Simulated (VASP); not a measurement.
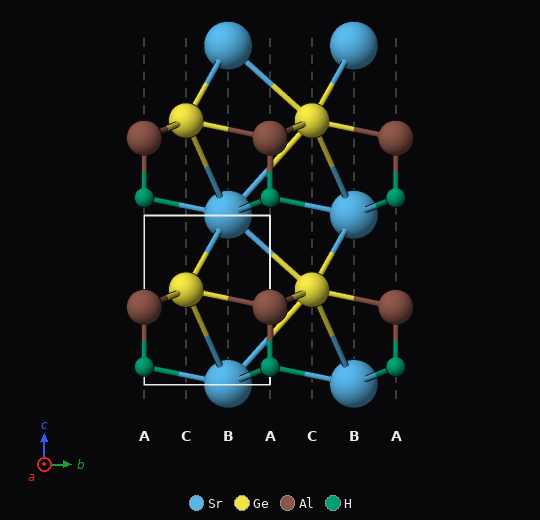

Projection along an edge of the hexagonal mesh, stacking direction c upwards. The dashed lines mark the three columns A (0, 0), B (1/3, 2/3) and C (2/3, 1/3). The sequence starts with the first layer at or above the cell's origin.

SrAlGeH. Coordinates: a cell listed in the Materials Project, as set up for an electronic-structure calculation.

Q: Give the sequence of layers in one repeat, with element and column.

A: Sr(B) – H(A) – Al(A) – Ge(C) (four layers in 4.97 Å).

Heights of the layers:

| layer | atoms (column) | height (Å) | to next (Å) |
| --- | --- | --- | --- |
| 1 | Sr(B) | 0.02 | 0.50 |
| 2 | H(A) | 0.52 | 1.75 |
| 3 | Al(A) | 2.28 | 0.51 |
| 4 | Ge(C) | 2.79 | 2.20 |

The PBE single point behind this (4 atoms in its input) needed 62 s on one MPI rank of Intel Xeon Platinum 8488C (Sapphire Rapids). Command: `mpirun -np 1 vasp_std > vasp.out`. The host was shared with other jobs, which can slow a run.
